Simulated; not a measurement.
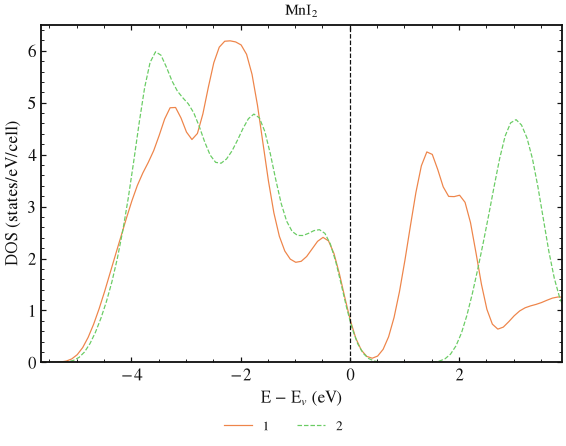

Total densities of states of CdI2-type MnI₂, space group P-3m1, 3 atoms in the cell (a = 4.160 Å, c = 6.820 Å (hexagonal axes)), by two methods on the same cell. The DOS curves are built from the levels of the k mesh with Gaussians 0.55 eV wide, which also blur the band edges; ripples of that width can come from the mesh. Each is counted from its own valence-band top.

Which curve is which? The methods: r2SCAN, LDA.

1 is LDA; 2 is r2SCAN. LDA gives a gap of 0.87 eV and r2SCAN gives a gap of 2.12 eV.

Settings. LDA: all-electron LAPW, collinear spin, ferromagnetic start, no spin-orbit coupling, 7×7×4 k mesh, Fermi-Dirac smearing of 0.05 eV. r2SCAN: all-electron LAPW, collinear spin, ferromagnetic start, no spin-orbit coupling, 7×7×4 k mesh, Fermi-Dirac smearing of 0.05 eV.

Gaps are the smallest over all k points computed. The cell is at −1 GPa in r2SCAN and −4 GPa in LDA. The run ends ferromagnetic, with 5.00 μB a cell. The cell's inner coordinates are idealised or old. Spin-orbit coupling is left out, which matters for I. The magnetic state is the one that this start led to; another may lie lower. LDA, GGA and most meta-GGA functionals understate gaps.

Wall times with 3 atoms in the input: LDA band structure, 20 s; r2SCAN band structure, 29 s. They ran on 4 threads of Arm Neoverse V1. Launch command: `dft run input.yaml --threads 4 --pin off --max-ram 12288MiB --backend cpu --events-out ev --progress --plain --runs-dir out`. This isn't a like-for-like benchmark. The hosts were shared, and the program was a development build.
